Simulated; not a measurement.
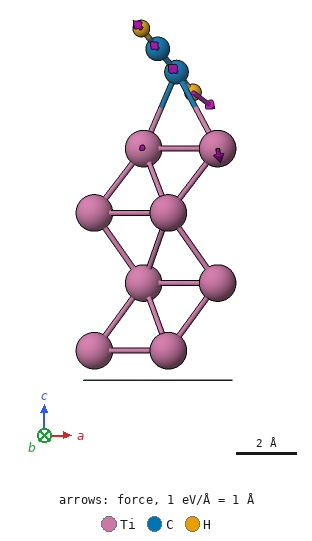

Starting geometry of a slab of composition Ti8HC (cut from the P6_3/mmc phase) with the computed forces as purple arrows. A ball-and-stick model of the cell of the calculation, outlined in the plane, without the vacuum (origin shifted), seen along the b axis.

Case: 1 C2H2 a cell, tilted, over a hollow Ti-Ti-Ti site. The slab is the (0 0 1) face of Ti with C2H2 on it. 8 atoms are held fixed.

All numbers below come from an electronic-structure code, DFT PBE+D3(BJ), scalar-relativistic, plane waves, PAW.

Input file:
```yaml
crystal:
  lattice:
    - [5.772929951, 0.0, 0.0]
    - [-2.8864649755, 4.9995039918, 0.0]
    - [0.0, 0.0, 27.022723473]
  atoms:
    - { symbol: Ti, position: [0.3333333333, 0.1666666667, 0.29604714] }
    - { symbol: Ti, position: [0.3333333333, 0.6666666667, 0.29604714] }
    - { symbol: Ti, position: [0.8333333333, 0.1666666667, 0.29604714] }
    - { symbol: Ti, position: [0.8333333333, 0.6666666667, 0.29604714] }
    - { symbol: Ti, position: [0.1666666667, 0.3333333333, 0.3806811393] }
    - { symbol: Ti, position: [0.1666666667, 0.8333333333, 0.3806811393] }
    - { symbol: Ti, position: [0.6666666667, 0.3333333333, 0.3806811393] }
    - { symbol: Ti, position: [0.6666666667, 0.8333333333, 0.3806811393] }
    - { symbol: Ti, position: [0.3333333333, 0.1666666667, 0.4684729939] }
    - { symbol: Ti, position: [0.3333333333, 0.6666666667, 0.4684729939] }
    - { symbol: Ti, position: [0.8333333333, 0.1666666667, 0.4684729939] }
    - { symbol: Ti, position: [0.8333333333, 0.6666666667, 0.4684729939] }
    - { symbol: Ti, position: [0.1666666667, 0.3333333333, 0.5489557515] }
    - { symbol: Ti, position: [0.1666666667, 0.8333333333, 0.5489557515] }
    - { symbol: Ti, position: [0.6666666667, 0.3333333333, 0.5489557515] }
    - { symbol: Ti, position: [0.6666666667, 0.8333333333, 0.5489557515] }
    - { symbol: C, position: [-0.2379078988, -0.3339220554, 0.6737766269] }
    - { symbol: C, position: [-0.1112356276, -0.1561164587, 0.6447529054] }
    - { symbol: H, position: [-0.3491339924, -0.490056811, 0.6992588845] }
    - { symbol: H, position: [0.0, 0.0, 0.6192669473] }
basis:
  ecutwfc: 420
kpoints:
  mp_grid: { grid: [4, 4, 1] }
hamiltonian:
  xc: pbe
  dispersion: d3bj
scf:
  occupations: { method: gaussian, width: 0.1 }
output:
  forces: true
  eigenvalues: true
  write_density: true
  write_potential: true
  elf: true
  volumetric_format: npy
relax:
  adjacent_minimum: "off"
  f_tol: 0.04
  max_steps: 100
  constraints: [{ sites: [0, 1, 2, 3, 4, 5, 6, 7] }]
efield:
  axis: 3
  dipole_correction: true
  ramp_width: 0.04
```

Command:
```bash
dft run input.yaml --threads 4 --pin off --max-ram 10240MiB --backend cpu --events-out ev --progress --plain --runs-dir out
```

Question: Is this structure relaxed? If not, where do the atoms go?

Answer: It isn't relaxed: the largest force vector, on H20, is 1.23 eV/Å. The final displacements run against the starting forces (cosine between the two patterns −0.34). The energy falls by 4.928 eV per cell of the calculation in 17 geometry steps. Largest force component left free by the constraints: 1.1 eV/Å at the start, 0.031 eV/Å at the end. The largest move is that of C17, 1.94 Å at 12° to the normal (−c side). By element the largest moves are C 1.94 Å, H 1.76 Å, Ti 0.18 Å. The lattice vectors keep their values. Among the contacts that change: Ti14–C17 3.938 → 2.203 Å, Ti15–C17 3.783 → 2.146 Å, Ti13–C18 3.567 → 2.136 Å, Ti16–C17 3.626 → 2.204 Å. New near contacts form, among them: Ti13–C18 (3.57 → 2.14 Å), Ti14–C17 (3.94 → 2.20 Å), Ti15–C17 (3.78 → 2.15 Å), Ti16–C17 (3.63 → 2.20 Å). Bond angles that change, for instance: Ti16–C18–H20 60.4° → 136.5°, C18–C17–H19 180.0° → 121.2°, Ti16–C18–C17 119.6° → 71.4°. Cost: 5 min on 4 threads of Intel(R) Xeon(R) 6975P-C (Granite Rapids), on a shared host, peak memory 2.4 GiB.

Limits of the set-up: the periodic images lie only 5.8 Å apart, so the values are limited by the cell's size.
